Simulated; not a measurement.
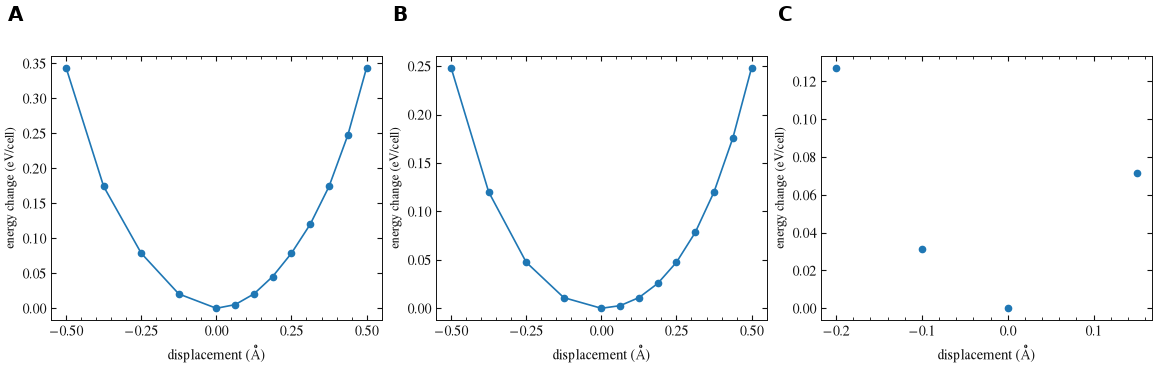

Each panel shows the energy change against displacement for one of these solids: KCl, Fm-3m (No. 225), 31.4 Å³/atom, moved element K, direction [0.0, 0.0, 1.0]; TiAu, Pm-3m (No. 221), 17.2 Å³/atom, moved element Au, direction [-1.0, 0.0, 0.0]; YTe, Fm-3m (No. 225), 28.3 Å³/atom, moved element Te, direction [0.70711, 0.70711, 0.0].

How it was computed, with an electronic-structure code: all atoms of one element of a crystal moved along a line, all else fixed, by plane-wave density functional theory with PAW datasets, free energies less that of the undisturbed cell, pressure positive in compression; scalar-relativistic. Level: r2SCAN, no spin polarisation.

Match the panels to the solids.

A is TiAu (energy change from 0.0000 eV/cell to 0.3438 eV/cell); B is KCl (energy change from 0.0000 eV/cell to 0.2483 eV/cell); C is YTe (energy change from 0.0000 eV/cell to 0.1272 eV/cell).

For KCl, limits of the calculation: reference crystal is not relaxed.

For TiAu, limits of the calculation: no spin polarisation, a magnetic state may lie lower; reference crystal is not relaxed.

For YTe, limits of the calculation: reference crystal is not relaxed.

Run times: 22 of the runs behind this (r2SCAN single point; inputs of 2 atoms) took 5 to 86 s of wall time each (median 23 s), on one thread of various Arm Neoverse processors. Launch command: `dft run input.yaml --threads 1 --pin off --max-ram 2560MiB --backend cpu --events-out ev --progress --plain --runs-dir out`. The hosts were shared, and the program was a development build.
